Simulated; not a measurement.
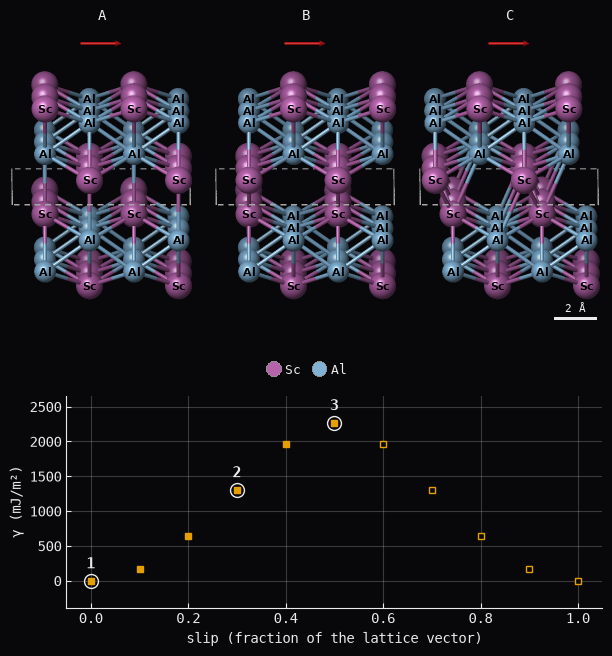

A scan of solid ScAl (Cmcm): the crystal above a cut along the (0 −1 0) plane of the conventional cell (between a plane of Sc below and one of Sc above, 1.98 Å apart) is slid rigidly by fractions of an in-plane lattice vector 4.34 Å long (a generalised stacking fault). One cut stands in each cell, which starts 11.0 Å high; nothing is relaxed, and the dashed outline marks the cut, the arrow on top the direction of slip. The frames are shuffled; the numbered points of the plot belong to them. Hollow markers are points alike by symmetry, not computed again. A ball-and-stick model of the layers on both sides of the cut, seen from the side, nearly along the cut plane.

These are results of DFT r2SCAN, scalar-relativistic, plane waves, PAW, not measurements. Settings: plane-wave cutoff 500 eV; k-point mesh 14 × 11 × 5; occupations gaussian; smearing width 0.15 eV; no spin polarisation. Energies (free energies at the smearing named) are counted from the relaxed crystal.

**Match the frames to the points.**

Point 1 is frame A (the slip 0.00, 0 mJ/m²); 2 is frame C (the slip 0.30, 1309 mJ/m²); 3 is frame B (the slip 0.50, 2271 mJ/m²). The curve starts and ends at zero, since a full lattice vector restores the crystal. Its highest computed point is 2271 mJ/m² at slip 0.50, which the unstable stacking-fault energy of this rigid path equals or slightly exceeds. No local minimum shows among the points, so there is no metastable fault on this line. The path is symmetric about half-way. Relaxation across the fault would lower the values.

Timing: 6 of the runs behind this (r2SCAN single point; inputs of 8 atoms) needed 15 to 38 s of wall time each (median 29 s), on 2 threads of AMD EPYC 9R45 (Zen 5). Launch command: `dft run input.yaml --threads 2 --pin off --max-ram 5120MiB --backend cpu --events-out ev --progress --plain --runs-dir out`. The hosts were shared with other jobs. The program was a development build.
